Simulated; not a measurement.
The input:

```
crystal:
  lattice:
    - [3.823738, 0.0, 0.0]
    - [0.0, 3.823738, 0.0]
    - [0.0, 0.0, 3.823738]
  atoms:
    - { symbol: Cd, position: [0.0, 0.0, 0.0] }
    - { symbol: Ni, position: [0.0, 0.5, 0.5], spin: 2.0 }
    - { symbol: Ni, position: [0.5, 0.0, 0.5], spin: -2.0 }
    - { symbol: Ni, position: [0.5, 0.5, 0.0], spin: 2.0 }
    - { symbol: "N", position: [0.5, 0.5, 0.5] }
kpoints:
  mp_grid: { grid: [6, 6, 6], shift: [0, 0, 0] }
magnetization:
  spin_polarized: true
scf:
  occupations: { method: fermi_dirac, width: 0.0322 }
  lower_state_search: "off"
  max_iter: 200
hamiltonian:
  pseudopotentials: { kind: paw }
  xc: r2scan
  hubbard:
    projectors: all-electron-ortho-atomic
    sites:
      - { species: Ni, l: d, u_eff: 7.0 }
      - { species: "N", l: p, u_eff: 0.0 }
    v: [{ species: [Ni, "N"], l: [d, p], v: 1.18, r_cut: 2.294 }]
basis:
  ecutwfc: 500
  fft_grid_basis: typed
output:
  forces: true
  stress: true
  eigenvalues: true
  bader: true
  populations: true
  elf: true
  write_potential: true
  volumetric_format: npy
  dos:
    e_range: [-12, 8]
    de: 0.05
    projected: { site_lists: { Cd: [Cd], "N": ["N"], Ni: [Ni] } }
checkpoint:
  read: saved_state
```

What Bader charges does it give?

The Bader charges are Ni +0.36 e, Cd +0.22 e and N −1.32 e. Summed over the cell, Ni gives up most (1.1 e) and N takes most (1.3 e). Cd has the largest basins, 16.0 Å³ on average, and N the smallest, 8.2 Å³.

This magnetic state lies 11 meV an atom above the lowest one found. The cell is at 16 GPa in this functional.

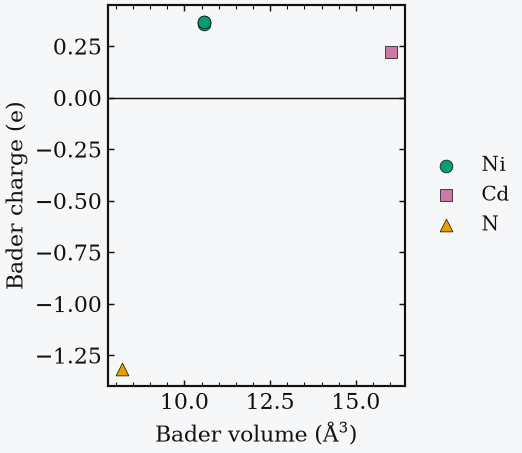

Bader charges of the atoms (positive: electrons lost), against the volumes of their basins.

The run behind this (5 atoms in its input) needed 2 min (wall time) on one thread (processor not recorded). The program was a development build.
